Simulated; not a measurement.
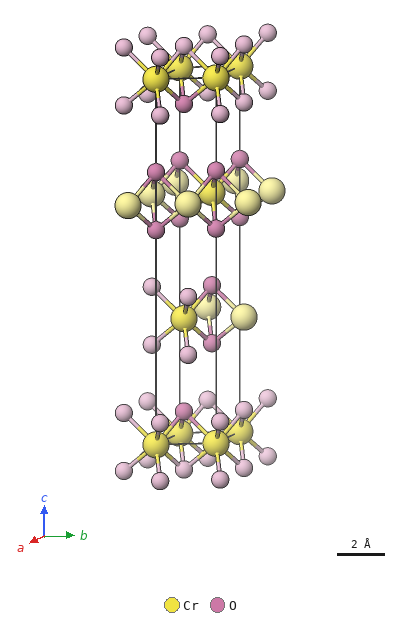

Figure 1. The input geometry (ball-and-stick view of the cell 3 times as large as that of the calculation, set on its symmetry axes, seen slightly off an axis; neighbours outside the cell are drawn fainter). An atom can appear more than once, as a periodic image. Near neighbours in the periodic cell (some may lie outside the picture): Cr has 6 O at 1.96 Å; O has 3 Cr at 1.96 Å.

Geometry relaxation, with input and output: CrO2 (part 1 of 2)

The run: geometry relaxation of CrO2 (3 atoms in the cell). Method and program: DFT r2SCAN, scalar-relativistic, plane waves, PAW, no spin polarisation.

The structure was made by swapping elements on the sites of another compound; it need not be a known phase. It belongs to a series of runs on one base structure; here: S -> O, W -> Cr on all its sites, cell and atoms relaxed.

**What the program printed**
```
basis.fft_grid_basis auto: the FFT boxes are laid along the combinations [[1, 0, -1], [0, 1, -1], [0, 0, 1]] of the cell's own vectors, 2.593, 2.593 and 5.546 Å long. The dense box has 20×20×45 points. Along the cell's own vectors, as sized, it would have 45×45×45, 5.06 times as many. Of the 6 symmetry operations that the crystal satisfies within crystal.symmetry.tolerance (time reversal apart; of a slab, those that keep its plane) the dense box along the cell's own vectors carries 6, and the one as laid loses 4 of those. basis.fft_grid_basis: typed keeps the cell's own vectors: state it where this run's energies or levels are differenced outside the engine with another run's, or held beside a run that keeps those vectors.
Engine: dft, x86_64-unknown-linux-gnu
Pseudopotentials: kind: paw
Pseudopotential: Cr, paw, valence charge 14, recommended cutoff 500 eV (meta_gga), Cr.paw
Pseudopotential: O, paw, valence charge 6, recommended cutoff 500 eV (meta_gga), O.paw
Functional definition: r2SCAN
  parameter k0 = 0.174
  parameter k1 = 0.065
  parameter a1 = 4.9479
  exchange = r2scan_x(k0 = k0, k1 = k1, a1 = a1)
  correlation = r2scan_c
Crystal: 3 atoms, lattice volume = 31.088 Å³
Basis set: ecut = 500 eV, 793 PW (Γ), FFT grids on a1−a3, a2−a3, a3, exchange–correlation on 80×80×180 points (64 copies of the dense FFT grid, shifted against one another)
Bands: 17, of which v1, the nominal top of the filled ones, is band 13 counted from 1 (12 counted from 0)
Symmetry: 6 space group operations
Space group: R3m (ITA 160), of the structure as read, at distance tolerance 3.1e-5 Å
k-points: 189 of 1728 (time reversal used)
Non-local potential: Cr, projectors of the file, l = 0: 3, l = 1: 2, l = 2: 3, l = 3: 1
Non-local potential: O, projectors of the file, l = 0: 2, l = 1: 2, l = 2: 1
PAW form: soft (Blöchl's): semilocal exchange-correlation on the pseudo side does not see the compensation charge
PAW frozen core: Cr, regenerated for the run's functional (the file was generated under x = pbe(κ = 0.804, μ = 0.2195149727645171), c = pbe(β = 0.06672455060314922))
PAW frozen core: O, regenerated for the run's functional (the file was generated under x = pbe(κ = 0.804, μ = 0.2195149727645171), c = pbe(β = 0.06672455060314922))
PAW one-centre angular grid: Cr, 590 points (default); XC on 160 Gauss nodes
PAW one-centre angular grid: O, 302 points (default); XC on 160 Gauss nodes
Initial density: superposition of atomic densities (neutral atoms: chi_scale 0, normalization atom), corrected by the library's trained network
Initial wavefunctions: pseudopotential atomic-orbital guess
Functional: x = r2scan, c = r2scan; τ floored in thin density (d = 2e-4 eV/Å³)
SCF iter   1: F=—  HF=-4519.490720 eV  |F-HF|=—  |Δ(HF+E_count)|=         —  Δρ=2.00e-2  dr2=9.93e-2  dr2_τ=1.13e-1  ethr=1.77e-3  ⟨swp⟩=6.0  Hψ=15361  notcnv=0
preconditioner: auto → none  [insulator: Δε(μ)=1.170 eV  Ē_g=9.536 eV  σ=0.100 eV  W_gap=1.00  n_scr=4 (ndim 8)  ℏωp=28.3 eV  f_vac=0.159  D(μ)=0.00/eV (n_scr^D=0)  ε∞_Penn≈9.8]
SCF iter   2: F=—  HF=-4519.672937 eV  |F-HF|=—  |Δ(HF+E_count)|=   1.82e-1  Δρ=6.06e-2  dr2=1.43e0  dr2_τ=5.51e-2  ethr=3.82e-4  ⟨swp⟩=2.7  Hψ=7840  notcnv=0  recentre
SCF iter   3: F=—  HF=-4519.547489 eV  |F-HF|=—  |Δ(HF+E_count)|=   1.25e-1  Δρ=1.44e-2  dr2=4.96e-2  dr2_τ=2.60e-3  ethr=3.82e-4  ⟨swp⟩=2.9  Hψ=6526  notcnv=0
SCF iter   4: F=—  HF=-4519.546401 eV  |F-HF|=—  |Δ(HF+E_count)|=   1.09e-3  Δρ=7.35e-3  dr2=3.97e-3  dr2_τ=9.42e-4  ethr=1.91e-4  ⟨swp⟩=2.0  Hψ=5484  notcnv=0
SCF iter   5: F=—  HF=-4519.550690 eV  |F-HF|=—  |Δ(HF+E_count)|=   4.29e-3  Δρ=2.87e-3  dr2=2.96e-3  dr2_τ=2.79e-4  ethr=1.53e-5  ⟨swp⟩=2.5  Hψ=7152  notcnv=0
SCF iter   6: F=—  HF=-4519.550509 eV  |F-HF|=—  |Δ(HF+E_count)|=   1.81e-4  Δρ=7.47e-4  dr2=1.02e-4  dr2_τ=8.53e-6  ethr=1.14e-5  ⟨swp⟩=1.0  Hψ=3213  notcnv=0
SCF iter   7: F=—  HF=-4519.550519 eV  |F-HF|=—  |Δ(HF+E_count)|=   1.00e-5  Δρ=6.32e-4  dr2=1.18e-4  dr2_τ=4.26e-6  ethr=3.93e-7  ⟨swp⟩=3.2  Hψ=7070  notcnv=0
SCF iter   8: F=—  HF=-4519.550517 eV  |F-HF|=—  |Δ(HF+E_count)|=   1.28e-6  Δρ=2.54e-4  dr2=1.57e-5  dr2_τ=5.29e-7  ethr=3.93e-7  ⟨swp⟩=1.0  Hψ=3213  notcnv=0
SCF iter   9: F=—  HF=-4519.550514 eV  |F-HF|=—  |Δ(HF+E_count)|=   2.99e-6  Δρ=7.70e-5  dr2=1.31e-6  dr2_τ=1.05e-7  ethr=6.03e-8  ⟨swp⟩=2.0  Hψ=3553  notcnv=0
SCF iter  10: F=—  HF=-4519.550515 eV  |F-HF|=—  |Δ(HF+E_count)|=   7.22e-7  Δρ=5.19e-5  dr2=1.00e-6  dr2_τ=2.94e-8  ethr=5.05e-9  ⟨swp⟩=2.7  Hψ=5147  notcnv=0
SCF iter  11: F=-4519.550515 eV  HF=-4519.550515 eV  |F-HF|=8.91e-9  |Δ(HF+E_count)|=   8.83e-8  Δρ=6.35e-6  dr2=1.37e-8  dr2_τ=1.45e-9  ethr=3.85e-10  ⟨swp⟩=4.6  Hψ=15537  notcnv=0
SCF 1 converged in 11 iterations: F = -4519.550515 eV  dr2 = 1.37e-8
  greatest PAW one-centre occupation: 1.000 electrons in one spin orbital (limit 2), on the Cr atom at site 0 (counted from 0), in its partial waves of l = 0
relax step   1: F+E_penalty+E_count = -4519.55051520 eV  Δ(F+E_penalty+E_count) = +0.000e0 eV  max|allowed force component| = 3.515e0 eV/Å  Δτ_max = 0.0000 Å  P = -19.669 GPa  Ω = 31.088 Å³  (11 SCF iters, dr2 threshold 1.00e-7 eV, accepted)
Crystal: 3 atoms, lattice volume = 32.569 Å³
Basis set: ecut = 500 eV, 817 PW (Γ), FFT grids on a1−a3, a2−a3, a3, exchange–correlation on 80×80×180 points (64 copies of the dense FFT grid, shifted against one another)
Initial density: handed on by an earlier stage of this run
Initial wavefunctions: those handed on with the density
SCF iter   1: F=—  HF=-4519.667365 eV  |F-HF|=—  |Δ(HF+E_count)|=         —  Δρ=4.91e-2  dr2=8.55e-1  dr2_τ=1.12e0  ethr=3.10e-3  ⟨swp⟩=4.9  Hψ=14106  notcnv=0
preconditioner: auto → none  [insulator: Δε(μ)=0.121 eV  Ē_g=9.979 eV  σ=0.100 eV  W_gap=0.51  n_scr=4 (ndim 8)  ℏωp=27.6 eV  f_vac=0.208  D(μ)=0.08/eV (n_scr^D=0)  ε∞_Penn≈8.7]
SCF iter   2: F=—  HF=-4520.800246 eV  |F-HF|=—  |Δ(HF+E_count)|=    1.13e0  Δρ=1.59e-1  dr2=9.42e0  dr2_τ=4.46e-1  ethr=3.10e-3  ⟨swp⟩=2.8  Hψ=7414  notcnv=0  recentre
preconditioner: auto → LDOS  [metal: Δε(μ)=0.050 eV  Ē_g=9.000 eV  σ=0.100 eV  W_gap=0.27  n_scr=4 (ndim 8)  ℏωp=27.6 eV  f_vac=0.204  D(μ)=0.93/eV (n_scr^D=2)  β→1.0]
SCF iter   3: F=—  HF=-4519.976165 eV  |F-HF|=—  |Δ(HF+E_count)|=   8.24e-1  Δρ=2.84e-2  dr2=3.22e-1  dr2_τ=5.17e-3  ethr=3.10e-3  ⟨swp⟩=3.4  Hψ=7468  notcnv=0
SCF iter   4: F=—  HF=-4519.941503 eV  |F-HF|=—  |Δ(HF+E_count)|=   3.47e-2  Δρ=4.74e-3  dr2=2.74e-3  dr2_τ=4.79e-4  ethr=1.24e-3  ⟨swp⟩=2.0  Hψ=5464  notcnv=0
SCF iter   5: F=—  HF=-4519.942239 eV  |F-HF|=—  |Δ(HF+E_count)|=   7.36e-4  Δρ=2.20e-3  dr2=1.08e-3  dr2_τ=6.35e-5  ethr=1.06e-5  ⟨swp⟩=2.1  Hψ=4707  notcnv=0
SCF iter   6: F=—  HF=-4519.942484 eV  |F-HF|=—  |Δ(HF+E_count)|=   2.44e-4  Δρ=2.01e-4  dr2=1.50e-5  dr2_τ=2.87e-6  ethr=4.14e-6  ⟨swp⟩=2.2  Hψ=4689  notcnv=0
SCF iter   7: F=—  HF=-4519.942490 eV  |F-HF|=—  |Δ(HF+E_count)|=   6.37e-6  Δρ=2.59e-4  dr2=3.09e-5  dr2_τ=2.35e-6  ethr=5.76e-8  ⟨swp⟩=2.6  Hψ=5907  notcnv=0
SCF iter   8: F=—  HF=-4519.942485 eV  |F-HF|=—  |Δ(HF+E_count)|=   4.66e-6  Δρ=5.51e-5  dr2=1.00e-6  dr2_τ=8.91e-8  ethr=5.76e-8  ⟨swp⟩=2.0  Hψ=4528  notcnv=0
SCF iter   9: F=-4519.942485 eV  HF=-4519.942485 eV  |F-HF|=1.50e-9  |Δ(HF+E_count)|=   1.25e-8  Δρ=1.03e-5  dr2=1.60e-8  dr2_τ=2.91e-9  ethr=1.15e-9  ⟨swp⟩=6.8  Hψ=15035  notcnv=0
SCF 2 converged in 9 iterations: F = -4519.942485 eV  dr2 = 1.60e-8
relax step   2: F+E_penalty+E_count = -4519.94248534 eV  Δ(F+E_penalty+E_count) = -3.920e-1 eV  max|allowed force component| = 2.894e-1 eV/Å  Δτ_max = 0.1174 Å  P = -11.062 GPa  Ω = 32.569 Å³  energy of the carried Pulay correction = -1.050e-3 eV  (9 SCF iters, dr2 threshold 3.00e-7 eV, accepted)
Crystal: 3 atoms, lattice volume = 30.710 Å³
Basis set: ecut = 500 eV, 769 PW (Γ), FFT grids on a1−a3, a2−a3, a3, exchange–correlation on 80×80×180 points (64 copies of the dense FFT grid, shifted against one another)
iter 1 solved again at ethr=1.06e-4 eV; its pass at ethr=3.10e-3 eV (dr2=2.76e-2 eV) is discarded
SCF iter   1: F=—  HF=-4520.002030 eV  |F-HF|=—  |Δ(HF+E_count)|=         —  Δρ=6.50e-3  dr2=2.98e-2  dr2_τ=1.19e-1  ethr=1.06e-4  ⟨swp⟩=2.0  Hψ=19143  notcnv=0
preconditioner: auto → none  [insulator: Δε(μ)=0.126 eV  Ē_g=10.069 eV  σ=0.100 eV  W_gap=0.52  n_scr=4 (ndim 8)  ℏωp=28.4 eV  f_vac=0.177  D(μ)=0.07/eV (n_scr^D=0)  ε∞_Penn≈9.0]
SCF iter   2: F=—  HF=-4520.032149 eV  |F-HF|=—  |Δ(HF+E_count)|=   3.01e-2  Δρ=1.78e-2  dr2=1.16e-1  dr2_τ=5.09e-3  ethr=1.06e-4  ⟨swp⟩=2.7  Hψ=6602  notcnv=0  recentre
SCF iter   3: F=—  HF=-4520.020247 eV  |F-HF|=—  |Δ(HF+E_count)|=   1.19e-2  Δρ=5.50e-3  dr2=1.26e-2  dr2_τ=4.54e-4  ethr=1.06e-4  ⟨swp⟩=2.4  Hψ=6404  notcnv=0
SCF iter   4: F=—  HF=-4520.019039 eV  |F-HF|=—  |Δ(HF+E_count)|=   1.21e-3  Δρ=2.04e-3  dr2=6.21e-4  dr2_τ=1.42e-4  ethr=4.86e-5  ⟨swp⟩=2.1  Hψ=4318  notcnv=0
SCF iter   5: F=—  HF=-4520.019189 eV  |F-HF|=—  |Δ(HF+E_count)|=   1.49e-4  Δρ=8.42e-4  dr2=7.65e-5  dr2_τ=1.12e-5  ethr=2.39e-6  ⟨swp⟩=2.2  Hψ=4443  notcnv=0
SCF iter   6: F=—  HF=-4520.019262 eV  |F-HF|=—  |Δ(HF+E_count)|=   7.31e-5  Δρ=1.04e-4  dr2=2.71e-6  dr2_τ=1.55e-7  ethr=2.94e-7  ⟨swp⟩=2.0  Hψ=5670  notcnv=0
SCF iter   7: F=—  HF=-4520.019263 eV  |F-HF|=—  |Δ(HF+E_count)|=   8.16e-7  Δρ=9.52e-5  dr2=3.64e-6  dr2_τ=2.57e-7  ethr=1.04e-8  ⟨swp⟩=2.6  Hψ=5542  notcnv=0
SCF iter   8: F=—  HF=-4520.019262 eV  |F-HF|=—  |Δ(HF+E_count)|=   5.02e-7  Δρ=3.98e-5  dr2=4.78e-7  dr2_τ=4.27e-8  ethr=1.04e-8  ⟨swp⟩=2.1  Hψ=4433  notcnv=0
SCF iter   9: F=-4520.019262 eV  HF=-4520.019262 eV  |F-HF|=4.21e-8  |Δ(HF+E_count)|=   6.14e-8  Δρ=1.61e-5  dr2=6.85e-8  dr2_τ=3.45e-9  ethr=1.15e-9  ⟨swp⟩=6.3  Hψ=14601  notcnv=0
SCF 3 converged in 9 iterations: F = -4520.019262 eV  dr2 = 6.85e-8
relax step   3: F+E_penalty+E_count = -4520.01926217 eV  Δ(F+E_penalty+E_count) = -7.678e-2 eV  max|allowed force component| = 1.015e-1 eV/Å  Δτ_max = 0.0243 Å  P = -2.563 GPa  Ω = 30.710 Å³  energy of the carried Pulay correction = +2.766e-4 eV  (9 SCF iters, dr2 threshold 3.00e-7 eV, accepted)
Crystal: 3 atoms, lattice volume = 30.052 Å³
iter 1 solved again at ethr=8.02e-6 eV; its pass at ethr=3.10e-3 eV (dr2=2.08e-3 eV) is discarded
SCF iter   1: F=—  HF=-4520.018851 eV  |F-HF|=—  |Δ(HF+E_count)|=         —  Δρ=2.62e-3  dr2=2.70e-3  dr2_τ=2.12e-2  ethr=8.02e-6  ⟨swp⟩=2.0  Hψ=19551  notcnv=0
preconditioner: auto → none  [insulator: Δε(μ)=0.190 eV  Ē_g=10.163 eV  σ=0.100 eV  W_gap=0.74  n_scr=4 (ndim 8)  ℏωp=28.7 eV  f_vac=0.173  D(μ)=0.04/eV (n_scr^D=0)  ε∞_Penn≈9.0]
SCF iter   2: F=—  HF=-4520.023755 eV  |F-HF|=—  |Δ(HF+E_count)|=   4.90e-3  Δρ=4.61e-3  dr2=7.64e-3  dr2_τ=3.04e-4  ethr=8.02e-6  ⟨swp⟩=3.0  Hψ=6601  notcnv=0  recentre
SCF iter   3: F=—  HF=-4520.023084 eV  |F-HF|=—  |Δ(HF+E_count)|=   6.71e-4  Δρ=2.44e-3  dr2=1.65e-3  dr2_τ=9.82e-5  ethr=8.02e-6  ⟨swp⟩=2.0  Hψ=4585  notcnv=0
SCF iter   4: F=—  HF=-4520.022984 eV  |F-HF|=—  |Δ(HF+E_count)|=   1.00e-4  Δρ=9.11e-4  dr2=8.31e-5  dr2_τ=1.97e-5  ethr=6.35e-6  ⟨swp⟩=2.3  Hψ=4388  notcnv=0
SCF iter   5: F=—  HF=-4520.023011 eV  |F-HF|=—  |Δ(HF+E_count)|=   2.69e-5  Δρ=2.78e-4  dr2=1.85e-5  dr2_τ=1.44e-6  ethr=3.20e-7  ⟨swp⟩=2.3  Hψ=4638  notcnv=0
SCF iter   6: F=—  HF=-4520.023013 eV  |F-HF|=—  |Δ(HF+E_count)|=   2.78e-6  Δρ=5.45e-5  dr2=9.05e-7  dr2_τ=4.41e-8  ethr=7.12e-8  ⟨swp⟩=2.0  Hψ=4869  notcnv=0
SCF iter   7: F=—  HF=-4520.023014 eV  |F-HF|=—  |Δ(HF+E_count)|=   1.69e-7  Δρ=4.78e-5  dr2=9.59e-7  dr2_τ=6.57e-8  ethr=1.15e-9  ⟨swp⟩=7.5  Hψ=15587  notcnv=0
SCF iter   8: F=-4520.023013 eV  HF=-4520.023013 eV  |F-HF|=3.14e-9  |Δ(HF+E_count)|=   1.47e-7  Δρ=7.15e-6  dr2=9.90e-9  dr2_τ=1.24e-9  ethr=1.15e-9  ⟨swp⟩=3.8  Hψ=12774  notcnv=0
SCF 4 converged in 8 iterations: F = -4520.023013 eV  dr2 = 9.90e-9
relax step   4: F+E_penalty+E_count = -4520.02301340 eV  Δ(F+E_penalty+E_count) = -3.751e-3 eV  max|allowed force component| = 1.417e-2 eV/Å  Δτ_max = 0.0123 Å  P = +0.348 GPa  Ω = 30.052 Å³  energy of the carried Pulay correction = +7.654e-4 eV  (8 SCF iters, dr2 threshold 3.00e-7 eV, accepted)
Crystal: 3 atoms, lattice volume = 29.986 Å³
iter 1 solved again at ethr=1.60e-7 eV; its pass at ethr=3.10e-3 eV (dr2=4.16e-5 eV) is discarded
SCF iter   1: F=—  HF=-4520.022982 eV  |F-HF|=—  |Δ(HF+E_count)|=         —  Δρ=8.13e-4  dr2=4.37e-5  dr2_τ=1.45e-3  ethr=1.60e-7  ⟨swp⟩=3.1  Hψ=19836  notcnv=0
preconditioner: auto → none  [insulator: Δε(μ)=0.190 eV  Ē_g=10.149 eV  σ=0.100 eV  W_gap=0.74  n_scr=4 (ndim 8)  ℏωp=28.8 eV  f_vac=0.172  D(μ)=0.04/eV (n_scr^D=0)  ε∞_Penn≈9.0]
SCF iter   2: F=—  HF=-4520.023232 eV  |F-HF|=—  |Δ(HF+E_count)|=   2.50e-4  Δρ=4.62e-4  dr2=3.51e-5  dr2_τ=2.44e-6  ethr=1.60e-7  ⟨swp⟩=3.1  Hψ=6621  notcnv=0
SCF iter   3: F=—  HF=-4520.023276 eV  |F-HF|=—  |Δ(HF+E_count)|=   4.46e-5  Δρ=1.02e-3  dr2=3.45e-4  dr2_τ=1.61e-5  ethr=1.35e-7  ⟨swp⟩=2.9  Hψ=6206  notcnv=0  recentre
SCF iter   4: F=—  HF=-4520.023236 eV  |F-HF|=—  |Δ(HF+E_count)|=   4.00e-5  Δρ=8.74e-5  dr2=6.25e-7  dr2_τ=2.45e-7  ethr=1.35e-7  ⟨swp⟩=2.7  Hψ=6098  notcnv=0
SCF iter   5: F=-4520.023237 eV  HF=-4520.023237 eV  |F-HF|=5.40e-9  |Δ(HF+E_count)|=   5.70e-7  Δρ=2.31e-5  dr2=8.50e-8  dr2_τ=1.01e-8  ethr=1.15e-9  ⟨swp⟩=7.3  Hψ=15590  notcnv=0
SCF 5 converged in 5 iterations: F = -4520.023237 eV  dr2 = 8.50e-8
```

Time and hardware: the r2SCAN cell relaxation behind this (3 atoms in its input) took 1.9 min on one thread of virtual AMD Turin (Zen 5), with a peak memory of 0.57 GiB. The command was `dft run input.yaml --threads 1 --pin off --max-ram 2560MiB --backend cpu --events-out ev --progress --plain --runs-dir out`. The host was shared, so the time is rough. The program was a development build.
